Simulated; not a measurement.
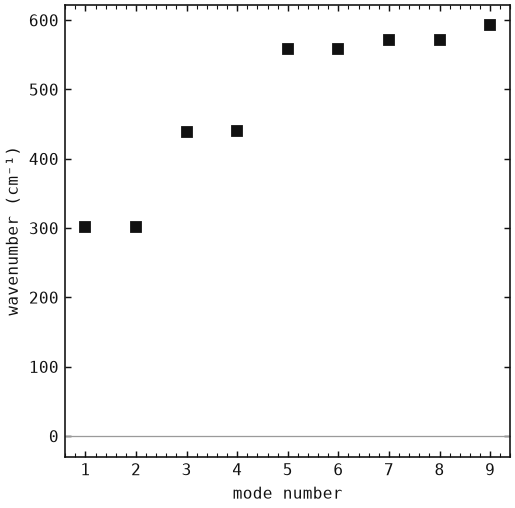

Plotted: zone-centre optical phonon frequencies (the three acoustic modes are left out) for MgO, space group P6_3/mmc (No. 194).

The given structure:
```
Mg O
1.0
     3.39024    0.00000    0.00000
    -1.69512    2.93604    0.00000
     0.00000    0.00000    4.07471
Mg O
2 2
Direct
  0.66667 0.33333 0.75000
  0.33333 0.66667 0.25000
  0.66667 0.33333 0.25000
  0.33333 0.66667 0.75000
```

Method: harmonic phonon frequencies at the zone centre with atoms at rest in the given cell, without the long-range term of polar modes, the three translations left out, imaginary frequencies are negative; plane waves with PAW datasets, Γ-centred k mesh. Level: LDA, no spin polarisation.

```json
{"setting": "wave cutoff", "value": "420 eV"}
{"setting": "k mesh", "value": "12×12×6"}
{"setting": "occupations", "value": "fixed"}
{"setting": "pressure", "value": "8 GPa"}
{"setting": "phonon method", "value": "linear response"}
```

What do the frequencies say about stability?

Answer. No frequency is imaginary, so the structure is stable to these displacements (zone-boundary modes weren't tested here).

What is the highest frequency?

Answer. The highest mode lies at 592.5 cm⁻¹ (without the field of polar modes).

List the optical modes with their degeneracies.

Answer. 301.4 (×2), 439.0, 440.3, 558.4 (×2), 571.7 (×2), 592.5 cm⁻¹.

The LDA phonon run behind this took 2.1 min of wall time on one thread of Intel Xeon Platinum 8488C (Sapphire Rapids), with a peak memory of 1.1 GiB. Launch command: `dft run input.yaml --threads 1 --pin off --max-ram 3072MiB --backend cpu --events-out ev --progress --plain --runs-dir out`. The host was shared with other jobs. The program was a development build.
